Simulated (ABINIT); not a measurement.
**Geometry relaxation, with input and output: SiC (part 4 of 4)**

The same run, continued: SiC (P6₃mc, 4 atoms in the cell); Kohn-Sham DFT of a periodic cell, PW91, JTH PAW PBE v2.0, no spin polarisation (ABINIT 10.8.3); cutoff 625.86 eV, 10×10×5 k-mesh, fermi-dirac of 0.05 eV. The structure derives from an entry of the Crystallography Open Database.

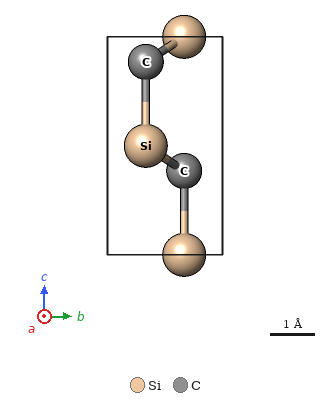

**Figure 1.** The starting structure (ball-and-stick view of the cell of the calculation, along the a axis). An atom can appear more than once, as a periodic image.

This output came from the following input.

### Input file
```
# Pseudopotentials
pp_dirpath "./"
pseudos "Si.GGA_PBE-JTH.xml, C.GGA_PBE-JTH.xml"

# Structure
acell 3.076 3.076 5.048 Angstrom
rprim
     1.0000000000     0.0000000000     0.0000000000
    -0.5000000000     0.8660254038     0.0000000000
     0.0000000000     0.0000000000     1.0000000000
ntypat 2
znucl 14 6
natom 4
typat 1 1 2 2
xred
     0.6666666667     0.3333333333     0.5000000000
     0.3333333333     0.6666666667     0.0000000000
     0.6666666667     0.3333333333     0.8850000000
     0.3333333333     0.6666666667     0.3850000000
chkprim 0
chksymtnons 0
tolsym 1.0e-6

# Plane-wave basis
ecut 23.0
pawecutdg 45.0
pawxcdev 0
pawovlp -1

# k points
kptopt 1
ngkpt 10 10 5
nshiftk 1
shiftk 0.0 0.0 0.0

# Exchange and correlation
ixc -109134

# Bands and occupations
nband 12
occopt 3
tsmear 0.05 eV

# SCF cycle
nstep 100
tolvrs 1.0e-9

# Output
iomode 3
prtwf 0
prtden 0
prteig 0
prtebands 0

# Relaxation
ionmov 2
ntime 60
tolmxf 5.0e-5
optcell 2
dilatmx 1.08
ecutsm 0.5
```

Run as:
```bash
abinit run.abi > log 2>&1
```

### Results in brief

- outcome: converged
- space group (tolerance 0.01 Å): P6₃mc (186)
- electrons treated: 16
- free energy: −531.7481 eV
- Fermi energy: 8.946 eV
- gap on the k-point mesh: 2.49 eV
- pressure: 0.00 GPa
- final volume: 41.90 Å³
- largest force (length of the vector) at the end: under 0.001 eV/Å
- final cell: a = 3.089 Å, b = 3.089 Å, c = 5.070 Å, α = 90.00°, β = 90.00°, γ = 120.00°
- hardware: 1 thread of Arm Neoverse V2, 24 GiB of memory available, shared host
